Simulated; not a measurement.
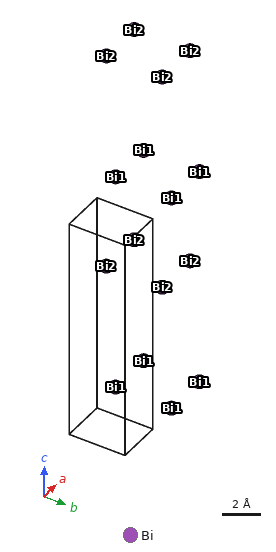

Reference structure: a symmetric starting cell of Bi. A ball-and-stick model of the cell of the calculation, repeated 2 × 2 × 2 with one cell outlined, seen from a free direction.

Method: DFT PBE, scalar-relativistic, plane waves, PAW. Set-up: plane-wave cutoff 420 eV; k-point mesh 12 × 12 × 4; occupations gaussian; smearing width 0.1 eV; no spin polarisation.

The variant: All lengths are scaled by −1.1 % (volume −3.3 %), the atoms keeping their fractional coordinates. No relaxation follows. The starting cell wasn't computed here and needn't be at equilibrium, so the pressure needn't be due to the change alone.

The input:
```yaml
crystal:
  lattice:
    - [4.4881634963, 0.0, 0.0]
    - [-2.2440817482, 3.8868636042, 0.0]
    - [0.0, 0.0, 11.6965152]
  atoms:
    - { symbol: Bi, position: [0.3333333333, 0.6666666667, 0.25] }
    - { symbol: Bi, position: [0.6666666667, 0.3333333333, 0.75] }
basis:
  ecutwfc: 420
kpoints:
  mp_grid: { grid: [12, 12, 4] }
hamiltonian:
  xc: pbe
scf:
  occupations: { method: gaussian, width: 0.1 }
output:
  forces: true
  stress: true
  eigenvalues: true
  populations: true
```

Command:
```bash
dft run input.yaml --threads 1 --pin off --max-ram 1331MiB --backend cpu --events-out ev --progress --plain --runs-dir out
```

**Predict the response.**

The pressure is −3.4 GPa (not all of it need come from the change, since the unchanged cell can be under pressure at this level too). The principal stresses (compression positive) are −0.3 GPa along c and −4.9 GPa across it. All forces vanish by symmetry. The space group stays P6_3/mmc (No. 194).

The PBE single point behind this (2 atoms in its input) took 25 s on one thread (processor not recorded). The program was a development build.
